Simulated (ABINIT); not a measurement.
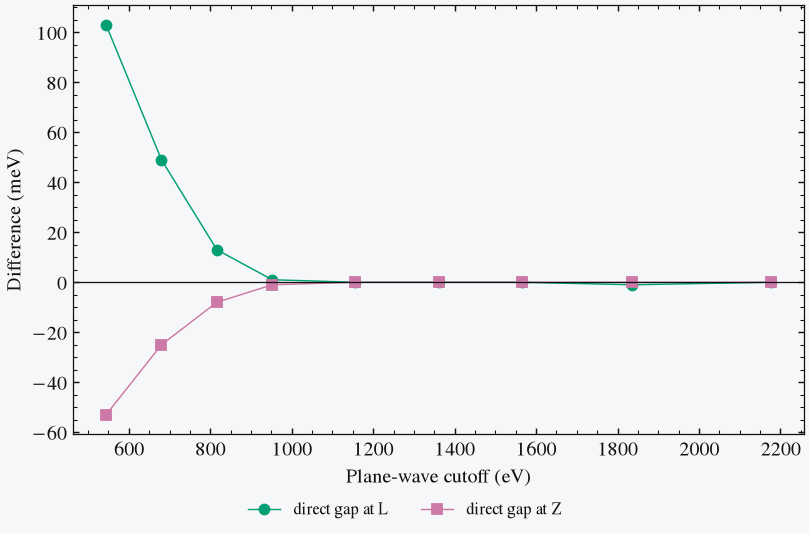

Gaps of Sb, space group R-3m (No. 166), 2 atoms in the primitive cell (a = 4.308 Å, c = 11.274 Å (hexagonal axes)) as the plane-wave cutoff is raised, all else fixed. The plot shows differences from the last run. In reduced coordinates of the cell that was run, L is (0.5, 0, 0) and Z is (0.5, 0.5, 0.5). Method: PBE, PseudoDojo NC SR PBE v0.5 stringent, no spin polarisation, no spin-orbit coupling, 4×4×4 k mesh (ABINIT 10.8.3 (patched build)).

Q: Which plane-wave cutoff is enough for 10 meV?

A: The direct gap at L starts +103 meV from the last run and stays within 10 meV of it from 952.4 eV on. The direct gap at Z starts −53 meV from the last run and stays within 10 meV of it from 816.3 eV on.

| plane-wave cutoff | direct gap at L (eV) | direct gap at Z (eV) |
| --- | --- | --- |
| 544.2 eV | 0.221 | 0.505 |
| 680.3 eV | 0.167 | 0.533 |
| 816.3 eV | 0.131 | 0.550 |
| 952.4 eV | 0.119 | 0.557 |
| 1156 eV | 0.118 | 0.558 |
| 1361 eV | 0.118 | 0.558 |
| 1565 eV | 0.118 | 0.558 |
| 1837 eV | 0.117 | 0.558 |
| 2177 eV | 0.118 | 0.558 |

The k mesh is coarse (spacing up to 0.44 Å⁻¹), so the values aren't converged. Spin-orbit coupling is left out, which matters for Sb. LDA, GGA and most meta-GGA functionals understate gaps.

Timing: 9 timed runs behind this (PBE single point; inputs of 2 atoms) needed 17 s to 2.7 min of wall time each (median 55 s), on one thread of Arm Neoverse V2. Launch command: `abinit run.abi > log 2>&1`. The hosts were shared with other jobs.
